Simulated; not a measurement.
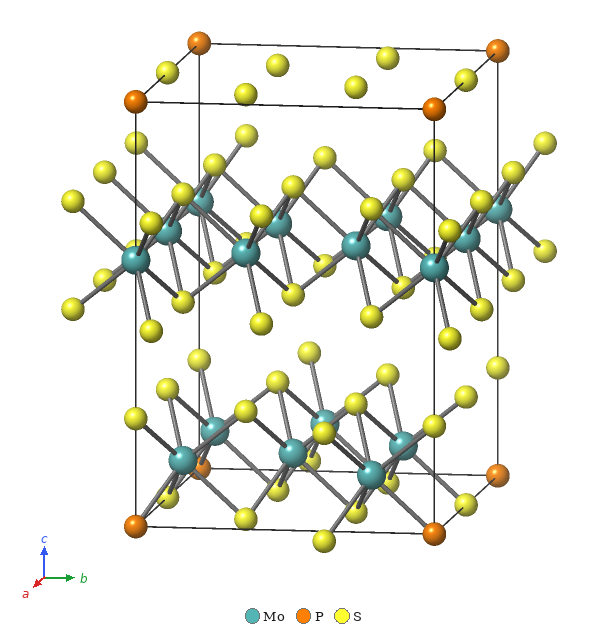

A ball-and-stick picture of a crystal structure, seen slightly off an axis. Atoms at the boundary of the cell (the run's own, in a reduced setting) (the box) are drawn once for each face, edge or corner they touch. Some atoms of the next cells are drawn as well.

The composition is Mo$_{12}$PS$_{23}$.

### What are the neighbours of S?

Three Mo in a trigonal pyramidal arrangement.

### Describe the bonded network.

The contacts within bonding distance build MoS2 and Mo6PS11 layers parallel to (001).

Starting structure: a structure as deposited in the Crystallography Open Database, repeated into a supercell with a point defect put in. Earlier steps of the study may have refined or changed the cell and positions. It was the input of a calculation with the program.

At this level of theory the cell isn't at rest (forces up to 0.9 eV/Å), so its distances can differ from those at equilibrium, the more so the softer the solid.

A run of the calculation behind this (36 atoms in its input) took 99 s of wall time on 4 threads of Arm Neoverse V1, with a peak memory of 3.1 GiB. The host was shared, and the program was a development build.
